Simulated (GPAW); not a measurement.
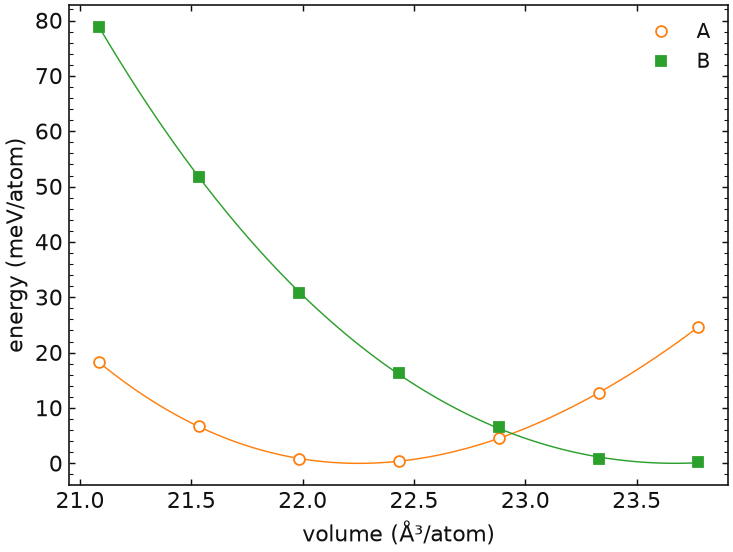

The figure compares two calculations of the energy against volume, each curve from its own zero. The first is for SnS₂, space group P-3m1 (No. 164).

The cell holds 3 atoms.

Calculation (GPAW 26.7.0): PAW DFT in plane waves, on a grid or in atomic orbitals, no spin polarisation; energies at scaled volumes of the given cell, shape and fractions fixed, counted from the fit's minimum, third-order Birch-Murnaghan fit. Level: PBE.

```json
{"setting": "k mesh", "value": "6×6×3"}
{"setting": "occupations", "value": "Fermi–Dirac"}
{"setting": "smearing width", "value": "0.05 eV"}
{"setting": "potentials", "value": "JTH PAW 2.0"}
{"setting": "wave cutoff", "value": "600 eV"}
{"setting": "program settings", "value": "basis pw"}
```

In the second, the level changes from PBE to LDA.

Which of A and B is the second calculation, and what did the change do?

Answer. A. The equilibrium volume falls from 23.67 to 22.25 Å³/atom (−6.0 %) and the bulk modulus rises from 71.2 to 86.0 GPa (+21 %). As usual, the local density approximation binds more tightly than this gradient-corrected functional.

For both, limits of the calculation: outside data set cut short; the atomic fractions, and in a volume scan the shape, are frozen while scaling, which makes layered, chain and framework solids too stiff.

V0 and the bulk modulus come from third-order Birch–Murnaghan fits.

Wall times with 3 atoms in the input: PBE equation of state, 73 s on one thread of AMD EPYC 9R14 (Zen 4); LDA equation of state, 1.8 min on one thread of Arm Neoverse V2. The times give a sense of scale, and aren't a controlled comparison. The hosts were shared with other jobs.
